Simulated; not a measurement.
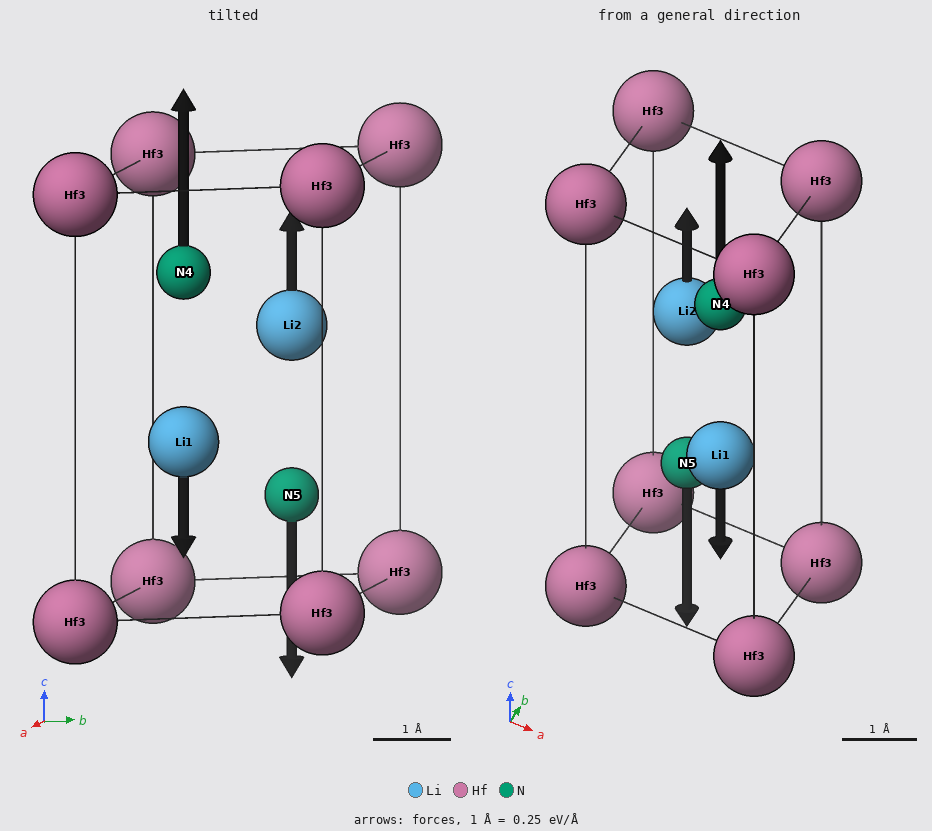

Drawn in the spheres-only manner and seen slightly off an axis and from a general direction. The edges of the simulation cell are marked. The arrows are the computed forces on the atoms.

System: Li2HfN2. The numbers come from an electronic-structure code, DFT PBE, scalar-relativistic, plane waves, PAW, using a kinetic-energy cutoff of 420 eV, a 9×9×6 sampling of the Brillouin zone, Gaussian smearing of 0.05 eV, no spin polarisation.

### Would an optimiser stop at this geometry?

No. The atoms still feel forces of up to about 0.53 eV/Å, far above a usual threshold of 0.01 to 0.03 eV/Å.

### Name the atom under the greatest force.

N4 and N5, about 0.53 eV/Å.

The structure comes from a structure listed in the Materials Project. The cell was then strained or its atoms displaced on purpose. It was run through an electronic-structure code as a DFT input.

Cost: the PBE single point behind this (5 atoms in its input) took 4.2 s of wall time on one thread (processor not recorded). The program was a development build.
